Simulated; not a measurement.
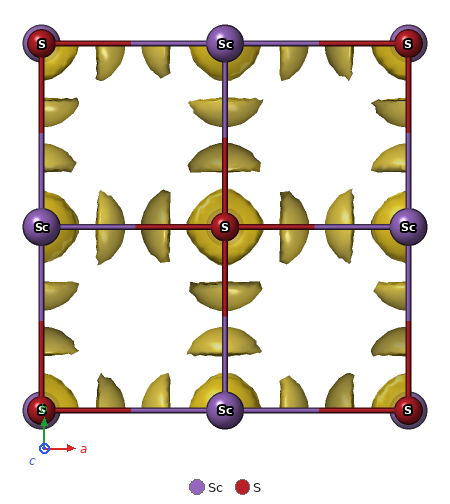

The picture shows: ScS. Deformation density (self-consistent density less superposed neutral spherical atoms): yellow surfaces at +0.04, none at −0.04 e/Å³, in the conventional cell seen along the c axis (the regions close to the nuclei are left out). Cores are masked to 1.0 Å (Sc) and 0.7 Å (S).

Space group Fm-3m; the calculation finds a residual pressure of about 3 GPa at this fixed cell.

Theory: DFT PBE, scalar-relativistic, plane waves, PAW.

Core electrons are frozen (PAW), so the fields are smoothed inside the atomic spheres.

Q: Read the map: where is density gained and where lost?

A: S–Sc (2.58 Å): Δρ is +0.03 e/Å³ at the midpoint. Over the whole cell, outside the masked cores, the largest gain, 0.05 e/Å³, lies 1.0 Å from a sulfur nucleus and 1.5 Å from a scandium one, and the largest loss, 0.03 e/Å³, lies 1.2 Å from a scandium nucleus. The rearranged charge, half the integral of |Δρ|, is about 0.15 e an atom. Bader charges: Sc +1.55 and S −1.55 e.

Q: Does the calculation give a gap?

A: It is metallic at this level of theory.

The run took 9 s on 1 thread of Arm Neoverse V2, on a shared host, peak memory 0.3 GiB.
